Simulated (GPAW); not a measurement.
# ZnS (Wurtzite-2H) (P6_3mc) in GPAW: a series of runs

One crystal, ZnS (Wurtzite-2H), is run at these levels: PBE, LDA; tasks: dielectric tensor.

Everything below comes from runs of GPAW 26.7.0. Logs are shortened: lines on timing, memory, paths and dates and some standing lists are left out, and cuts for length are marked. The log counts tension as positive stress, the text compression.

## (1) The structure

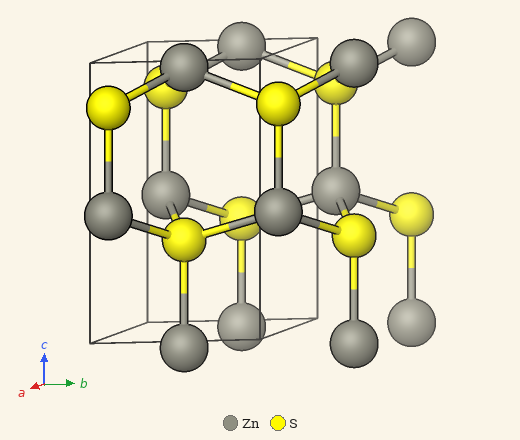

The structure, seen slightly off an axis (zinc grey, sulfur yellow).

## (2) Dielectric tensor, PBE

Input file run.py:

```python
import numpy as np
from ase import Atoms
from ase.dft.bandgap import bandgap
from ase.io import write
from gpaw import GPAW, PW
from gpaw.response.df import DielectricFunction

atoms = Atoms(['Zn', 'Zn', 'S', 'S'],
              cell=[[3.7854220481, 0.0, 0.0],
                    [-1.8927110241, 3.2782716577, 0.0],
                    [0.0, 0.0, 6.1921598132]],
              scaled_positions=[[0.6666666667, 0.3333333333, 0.5],
                                [0.3333333333, 0.6666666667, 0.0],
                                [0.6666666667, 0.3333333333, 0.885],
                                [0.3333333333, 0.6666666667, 0.385]],
              pbc=True)

calc = GPAW(mode=PW(400),
            xc='PBE',
            kpts={'size': (7, 7, 4), 'gamma': True},
            occupations={'name': 'fermi-dirac', 'width': 0.001},
            nbands=31,
            convergence={'density': 1e-06},
            maxiter=150,
            txt='gpaw.txt')
atoms.calc = calc
energy = atoms.get_potential_energy()
calc.write('gs.gpw')
write('result.traj', atoms)
print(f'Energy: {energy:.6f} eV')
print('Fermi level:', round(calc.get_fermi_level(), 4), 'eV')
print(f'Gap: {bandgap(calc)[0]:.4f} eV, direct: {bandgap(calc, direct=True)[0]:.4f} eV')

for size in [(10, 10, 6)]:
    name = 'x'.join(str(n) for n in size)
    dense = calc.fixed_density(kpts={'size': size, 'gamma': True},
                               nbands=64, convergence={'bands': 58, 'eigenstates': 1e-7},
                               update_fermi_level=True, txt=f'dense-{name}.txt')
    dense.write(f'{name}.gpw', mode='all')
    df = DielectricFunction(f'{name}.gpw', frequencies=np.array([0.0]), hilbert=False, eta=0.001,
                            ecut=80, nbands=58, intraband=False, txt=f'df-{name}.txt')
    for xc in ['RPA']:
        for direction in ['x', 'y', 'z', [0, 1, 1], [1, 0, 1], [1, 1, 0]]:
            e0, e = df.get_macroscopic_dielectric_constant(xc=xc, direction=direction)
            print(f'{name} {xc} {direction}: {e0:.4f} without, {e:.4f} with local fields')
```

Potentials or basis: GPAW PAW data sets (gpaw-data 1.2.1), pw.

The run is started by

```sh
$ OMP_NUM_THREADS=1 python run.py
```

gpaw.txt:

```text
__  _  _
 | _ |_)|_||  |
 |__||  | ||/\| - 26.7.0

Input parameters:
  mode=PW(ecut=400.0),
  convergence={'density': 1e-06},
  kpts=MonkhorstPack(size=(7, 7, 4), gamma=True),
  maxiter=150,
  nbands=31,
  occupations=Occupations(name='fermi-dirac', width=0.001),
  xc=XC(name='PBE')

Diagonalizing LCAO Hamiltonian
Converting LCAO to pw mode

           S

           Zn
        S

        Zn

Atoms  # Å, Bohr magnetons
|   | symbol |         x |        y |        z |    initial magnetic moments |
|---|--------|-----------|----------|----------|-----------------------------|
| 0 |     Zn |  1.892711 | 1.092757 | 3.096080 | ( 0.0000,  0.0000,  0.0000) |
| 1 |     Zn | -0.000000 | 2.185514 | 0.000000 | ( 0.0000,  0.0000,  0.0000) |
| 2 |      S |  1.892711 | 1.092757 | 5.480061 | ( 0.0000,  0.0000,  0.0000) |
| 3 |      S | -0.000000 | 2.185514 | 2.383982 | ( 0.0000,  0.0000,  0.0000) |

Unit cell  # Å
| periodic |         x |        y |        z |  lengths |     angles |
|----------|-----------|----------|----------|----------|------------|
|      yes |  3.785422 | 0.000000 | 0.000000 | 3.785422 |  90.000000 |
|      yes | -1.892711 | 3.278272 | 0.000000 | 3.785422 |  90.000000 |
|      yes |  0.000000 | 0.000000 | 6.192160 | 6.192160 | 120.000000 |

Number of symmetries: 6
Symmetry operations  # r_c * U_cc + t_c -> r_c
|   | kind |            matrix            |
|---|------|------------------------------|
| 0 |  σ   |  1, 1, 0,  0,-1, 0,  0, 0, 1 |
| 1 |  E   |  1, 0, 0,  0, 1, 0,  0, 0, 1 |
| 2 |  C3  |  0, 1, 0, -1,-1, 0,  0, 0, 1 |
| 3 |  σ   |  0,-1, 0, -1, 0, 0,  0, 0, 1 |
| 4 |  σ   | -1, 0, 0,  1, 1, 0,  0, 0, 1 |
| 5 |  C3  | -1,-1, 0,  1, 0, 0,  0, 0, 1 |

BZ-sampling:
  Number of BZ points: 196
  Number of IBZ points: 28

  Monkhorst-Pack size: [7, 7, 4]
  Monkhorst-Pack shift: [0.0, 0.0, 0.125]

K-points  # in reciprocal-cell coordinates
|     |                                coordinates |     weight |
|-----|--------------------------------------------|------------|
|   0 | (  0.00000000,   0.00000000,   0.00000000) | 0.00510204 |
|   1 | (  0.00000000,   0.00000000,   0.25000000) | 0.01020408 |
|   2 | (  0.00000000,   0.00000000,   0.50000000) | 0.00510204 |
|   3 | (  0.14285714,   0.00000000,  -0.25000000) | 0.03061224 |
|   4 | (  0.14285714,   0.00000000,   0.00000000) | 0.03061224 |
|   5 | (  0.14285714,   0.00000000,   0.25000000) | 0.03061224 |
|   6 | (  0.14285714,   0.00000000,   0.50000000) | 0.03061224 |
|   7 | (  0.28571429,  -0.14285714,   0.00000000) | 0.03061224 |
|   8 | (  0.28571429,  -0.14285714,   0.25000000) | 0.06122449 |
|   9 | (  0.28571429,  -0.14285714,   0.50000000) | 0.03061224 |
| ... |                                            |            |
|  27 | (  0.42857143,   0.42857143,   0.50000000) | 0.03061224 |

Plane wave coefficients: 1410
Cutoff: 400.0 eV

Spin-components: 1 (collinear spins)
Bands:           31
Projectors:      22
Spin-degeneracy: 2
Datatype:        complex128

Parallelization:
  kpt:    1
  domain: 1
  band:   1

Density:
  Valence electrons: 36.0
  Components: 1
  Grid points: [18 18 30]
  Charge: 0.0  # |e|

Potential:
  Grid points: [18 18 30]

species:
  Zn:
    name:    Zinc
    Z:       30.0
    valence: 12
    core:    18
    charge:  0.0  # [|e|]
    compensation charges:
      type: gauss
      rc: 0.37  # [Å]
      lmax: 2
    cutoffs:
      filter: 2.14  # [Å]
      core: 2.28  # [Å]
    projectors
    | kind |    occ | energy [eV] | rcut [Å] |
    |------|--------|-------------|----------|
    |   4s |  2.000 |      -5.977 |    1.286 |
    |   4p |  0.000 |      -1.117 |    1.270 |
    |   3d | 10.000 |     -10.142 |    1.180 |
    |    s |        |      21.234 |    1.286 |
    |    p |        |      26.095 |    1.270 |
    |    d |        |      17.070 |    1.180 |

    Using partial waves for Zn as LCAO basis

  S:
    name:    Sulfur
    Z:       16.0
    valence: 6
    core:    10
    charge:  0.0  # [|e|]
    compensation charges:
      type: gauss
      rc: 0.24  # [Å]
      lmax: 2
    cutoffs:
      filter: 1.77  # [Å]
      core: 1.66  # [Å]
    projectors
    | kind |    occ | energy [eV] | rcut [Å] |
    |------|--------|-------------|----------|
    |   3s |  2.000 |     -17.254 |    0.974 |
    |   3p |  4.000 |      -7.008 |    0.979 |
    |    s |        |       9.957 |    0.974 |
    |    p |        |      20.203 |    0.979 |
    |    d |        |       0.000 |    0.900 |

    Using partial waves for S as LCAO basis

Reference energy: -119437.893101  # eV

eigensolver:
  PPCG
  Converge bands: occupied
  niter=2

density mixing:
  MSR1-Mixer
  Pratt-step length: 0.05
  Maximum mixing coefficient: 0.75
  Old densities: 10
  SVD Regularization: 0.005
  Good broyden scale: 1.0
  Trust region scale: 1.0
  Backstep threshold: 4.0
  History deletion threshold: 6.0
  Fourier metric: weight=20.0, sigma=0.015

occupation numbers:
  Fermi-Dirac:
    width: 0.0010  # eV

poisson solver:
  ecut: 3200.0  # eV

xc functional:
  name: PBE with 2 nearest neighbor stencil

convergence criteria:
- Maximum integral of absolute [dens]ity change: 1e-06 electrons / valence electron
- Maximum [total energy] change in last 3 cyles: 0.0005 eV / valence electron
- Maximum integral of absolute [eigenst]ate change: 4e-08 eV^2 / valence electron
maximum number of iterations: 150

SCF iterations
|iter     | |      energy | eigst |  dens |
|---------|-|-------------|-------|-------|
|iter:   1| |  -14.407274 | -0.03 |       |
|iter:   2| |  -14.240895 | -1.57 | -1.18 |
|iter:   3| |  -13.666878 | -1.41 | -1.23 |
|iter:   4| |  -13.666556 | -2.61 | -1.79 |
|iter:   5| |  -13.669402c| -3.79 | -2.23 |
|iter:   6| |  -13.669290c| -4.29 | -2.98 |
|iter:   7| |  -13.669332c| -5.21 | -3.51 |
|iter:   8| |  -13.669345c| -6.31 | -3.85 |
|iter:   9| |  -13.669345c| -7.81c| -4.71 |
|iter:  10| |  -13.669345c| -8.67c| -5.13 |
|iter:  11| |  -13.669345c| -8.09c| -5.60 |
|iter:  12| |  -13.669345c| -8.90c| -6.40c|

Converged in 12 steps
Energy contributions relative to reference atoms: (reference = -119437.893101)

Energy contributions:
  Kinetic:          26.450579
  Coulomb:         -22.030159
  Zero:              0.012239
  External:          0.000000
  Xc:              -18.102004
  Entropy:          -0.000000
  Spinorbit:         0.000000
  ----------------------------
  Free energy:     -13.669345
  Extrapolated:    -13.669345

dipole moment: (0.000000, 0.000000, -7.345091)  # |e|*Ang

Fermi level: 4.888
Eigenvalues  # (at kpt = [0.000, 0.000, 0.000])
| band index |      eig [eV] | occ [0-2] |
|------------|---------------|-----------|
|          0 |        -9.290 |     2.000 |
|        ... |               |           |
|         10 |        -1.794 |     2.000 |
|         11 |        -1.641 |     2.000 |
|         12 |        -1.238 |     2.000 |
|         13 |         3.162 |     2.000 |
|         14 |         3.162 |     2.000 |
|         15 |         4.036 |     2.000 |
[... 8 lines left out ...]
|         24 |        11.635 |     0.000 |
|         25 |        13.447 |     0.000 |
|        ... |               |           |
|         30 |        16.285 |     0.000 |

Gap: 2.339 eV
Transition (v -> c):
  (s=0, k=0, n=17, [0.00, 0.00, 0.00]) -> (s=0, k=0, n=18, [0.00, 0.00, 0.00])
No difference between direct/indirect transitions
# Writing to gs.gpw (mode='')
```

Run time: 2.5 min. Hardware: 1 thread of Intel Xeon at 2.60GHz (Ice Lake), shared host; peak memory 0.44 GiB.

Results:

```
Free energy                             : -13.6693 eV
Band gap on the k mesh                  : 2.34 eV, direct
Electronic dielectric tensor (diagonal) : 5.49, 5.49, 5.56
```

Electronic dielectric tensor:
```
5.49 0.00 0.00
0.00 5.49 0.00
0.00 0.00 5.56
```

Caveat: the long-wavelength limit can be off by several per cent where d states take part.

## (3) Dielectric tensor, PBE

This run uses another cell than the first one, of 19.60 Å³/atom, 1.020 times its volume.

run.py: that of step 2 with these lines changed.

```diff
@@ -8,5 +8,5 @@
 atoms = Atoms(['Zn', 'Zn', 'S', 'S'],
-              cell=[[3.7854220481, 0.0, 0.0],
-                    [-1.8927110241, 3.2782716577, 0.0],
-                    [0.0, 0.0, 6.1921598132]],
+              cell=[[3.811, 0.0, 0.0],
+                    [-1.9055, 3.3004228138, 0.0],
+                    [0.0, 0.0, 6.234]],
               scaled_positions=[[0.6666666667, 0.3333333333, 0.5],
```

Potentials or basis: GPAW PAW data sets (gpaw-data 1.2.1), pw.

The run is started by

```sh
$ OMP_NUM_THREADS=1 python run.py
```

gpaw.txt:

```text
__  _  _
 | _ |_)|_||  |
 |__||  | ||/\| - 26.7.0

Input parameters:
  mode=PW(ecut=400.0),
  convergence={'density': 1e-06},
  kpts=MonkhorstPack(size=(7, 7, 4), gamma=True),
  maxiter=150,
  nbands=31,
  occupations=Occupations(name='fermi-dirac', width=0.001),
  xc=XC(name='PBE')

Diagonalizing LCAO Hamiltonian
Converting LCAO to pw mode

            S

            Zn
        S

        Zn

Atoms  # Å, Bohr magnetons
|   | symbol |         x |        y |        z |    initial magnetic moments |
|---|--------|-----------|----------|----------|-----------------------------|
| 0 |     Zn |  1.905500 | 1.100141 | 3.117000 | ( 0.0000,  0.0000,  0.0000) |
| 1 |     Zn | -0.000000 | 2.200282 | 0.000000 | ( 0.0000,  0.0000,  0.0000) |
| 2 |      S |  1.905500 | 1.100141 | 5.517090 | ( 0.0000,  0.0000,  0.0000) |
[... 156 lines left out ...]
|iter:   3| |  -13.699870 | -1.40 | -1.23 |
|iter:   4| |  -13.699031 | -2.60 | -1.79 |
|iter:   5| |  -13.701704c| -3.77 | -2.23 |
|iter:   6| |  -13.701557c| -4.25 | -2.96 |
|iter:   7| |  -13.701599c| -5.13 | -3.50 |
|iter:   8| |  -13.701610c| -6.26 | -3.85 |
|iter:   9| |  -13.701610c| -7.93c| -4.82 |
|iter:  10| |  -13.701610c| -8.82c| -5.14 |
|iter:  11| |  -13.701610c| -8.38c| -5.62 |
|iter:  12| |  -13.701610c| -9.36c| -6.45c|

Converged in 12 steps
Energy contributions relative to reference atoms: (reference = -119437.893101)

Energy contributions:
  Kinetic:          24.260332
  Coulomb:         -20.382772
  Zero:              0.020039
  External:          0.000000
  Xc:              -17.599209
  Entropy:          -0.000000
  Spinorbit:         0.000000
  ----------------------------
  Free energy:     -13.701610
  Extrapolated:    -13.701610

dipole moment: (0.000000, 0.000000, -7.439968)  # |e|*Ang

Fermi level: 4.615
Eigenvalues  # (at kpt = [0.000, 0.000, 0.000])
| band index |      eig [eV] | occ [0-2] |
|------------|---------------|-----------|
|          0 |        -9.371 |     2.000 |
|        ... |               |           |
|         10 |        -1.962 |     2.000 |
|         11 |        -1.804 |     2.000 |
|         12 |        -1.338 |     2.000 |
|         13 |         2.964 |     2.000 |
|         14 |         2.964 |     2.000 |
|         15 |         3.810 |     2.000 |
[... 8 lines left out ...]
|         24 |        11.403 |     0.000 |
|         25 |        13.118 |     0.000 |
|        ... |               |           |
|         30 |        16.056 |     0.000 |

Gap: 2.242 eV
Transition (v -> c):
  (s=0, k=0, n=17, [0.00, 0.00, 0.00]) -> (s=0, k=0, n=18, [0.00, 0.00, 0.00])
No difference between direct/indirect transitions
# Writing to gs.gpw (mode='')
```

stdout:

```text
Energy: -13.701610 eV
Fermi level: 4.6152 eV
Gap: 2.2423 eV, direct: 2.2423 eV
10x10x6 RPA x: 6.2001 without, 5.4927 with local fields
10x10x6 RPA y: 6.2001 without, 5.4927 with local fields
10x10x6 RPA z: 6.2497 without, 5.5537 with local fields
10x10x6 RPA [0, 1, 1]: 6.2249 without, 5.5232 with local fields
10x10x6 RPA [1, 0, 1]: 6.2249 without, 5.5232 with local fields
10x10x6 RPA [1, 1, 0]: 6.2001 without, 5.4927 with local fields
```

df-10x10x6.txt:

```text
FrequencyGridDescriptor(from 0.000 to 0.000 eV, 1 points)
FrequencyGridDescriptor(from 0.000 to 0.000 eV, 1 points)

Calculating chi0 body with:
    Ground state adapter containing:
    Number of spins: 1
    Number of kpoints: 600
    Number of irreducible kpoints: 72
    Number of completely occupied states: 18
    Number of partially occupied states: 18

    Linear response parametrization:
    q_c: [0.0, 0.0, 0.0]
    Number of frequency points: 1
    Planewave cutoff: 80.0
    Number of bands: 58
    Number of planewaves: 135
    Broadening (eta): 0.001

Integrating chi0 body.

Symmetries of q_c:
    Direct symmetries (Uq -> q): 6
    Indirect symmetries (TUq -> q): 6
In total 12 allowed symmetries.

Integral kind: response function

Calculating chi0 optical extensions with:
    Ground state adapter containing:
    Number of spins: 1
    Number of kpoints: 600
    Number of irreducible kpoints: 72
    Number of completely occupied states: 18
    Number of partially occupied states: 18

    Linear response parametrization:
    Number of frequency points: 1
    Planewave cutoff: 80.0
    Number of bands: 58
    Number of planewaves: 135
    Broadening (eta): 0.001
Integrating chi0 head and wings.

Symmetries of q_c:
    Direct symmetries (Uq -> q): 6
    Indirect symmetries (TUq -> q): 6
In total 12 allowed symmetries.

Integral kind: response function wings

Finished calculating chi0
```

It took 2.4 min on 1 thread of Intel Xeon at 2.60GHz (Ice Lake), shared host; peak memory 0.44 GiB.

Results:

```
Free energy                             : -13.7016 eV
Band gap on the k mesh                  : 2.24 eV, direct
Electronic dielectric tensor (diagonal) : 5.49, 5.49, 5.55
```

Electronic dielectric tensor:
```
5.49 0.00 0.00
0.00 5.49 0.00
0.00 0.00 5.55
```

Caveat: the long-wavelength limit can be off by several per cent where d states take part.

(Continued in part 2 of 2.)
